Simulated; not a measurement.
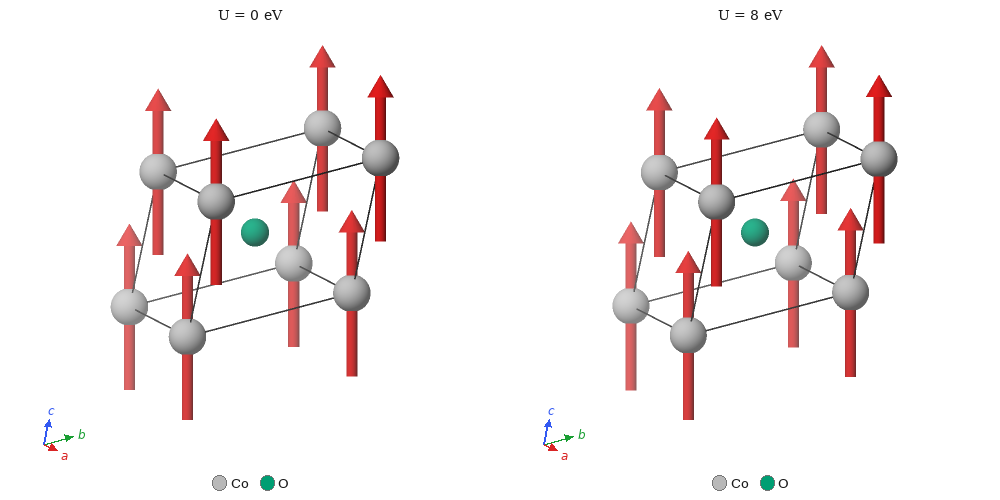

CoO, a = 4.247 Å, b = 4.247 Å, c = 4.247 Å, α = 90.29°, β = 89.71°, γ = 89.71°. The run's cell of 2 atoms at the smallest and the largest U, with site moments above 0.25 μB as arrows (red up, blue down). The cell is a structure listed in the Materials Project.

One fixed geometry was run with a growing Hubbard U on Co d. Alike in all runs: unnamed code; functional PBEsol; potentials built-in PAW; cutoff 420 eV; k mesh 11 × 11 × 11 on the run's cell of 2 atoms; occupations fermi-dirac, width 0.05 eV; collinear spin, ferromagnetic start; no spin-orbit coupling.

| U (eV) | gap (eV) | mean size of the moment on Co (μB) | pressure (GPa) |
| --- | --- | --- | --- |
| 0 | metal | 2.49 | -9.1 |
| 1 | metal | 2.51 | -3.8 |
| 2 | 0.30 | 2.56 | -0.9 |
| 3 | 0.89 | 2.58 | 0.7 |
| 4 | 1.38 | 2.60 | 2.2 |
| 5 | 1.51 | 2.62 | 3.6 |
| 6 | ? | ? | ? |
| 8 | 1.76 | 2.67 | 7.5 |

**Fill in the row that is left out.**

At U = 6 eV the run gave a gap of 1.61 eV, 2.64 μB on Co and a pressure of 4.9 GPa. A straight line between the neighbouring rows gives 1.59 eV and 2.64 μB, which is close.

**Where does the gap open?**

Between U = 1 and 2 eV; it reaches 1.76 eV at U = 8 eV.

Total energies at different U can't be compared. Each run keeps the state that it reached from its start, which need not be the lowest. Gaps are the least found among the computed k-points; where the band edges lie elsewhere, the true gap is smaller, at times by an eV.

Caveat: the pressure holds a Pulay correction of +0.8 GPa for the finite cutoff; a cell with one magnetic atom can't hold antiferromagnetic order, which such compounds often take; gaps of a few tenths of an eV or less are fragile: at this level of theory the bands may already be inverted off the mesh, while measured gaps, where the compound is known, are often wider than semilocal functionals give.

Wall times with 2 atoms in the input: PBEsol band structure, 6.7 s; PBEsol+U band structure (7 runs), 37 s to 1.9 min each. They ran on 2 threads of Arm Neoverse V2. Launch command: `dft run input.yaml --threads 2 --pin off --max-ram 5632MiB --backend cpu --events-out ev --progress --plain --runs-dir out`. The times give a sense of scale, and aren't a controlled comparison. The hosts were shared, so the times are rough. The program was a development build.
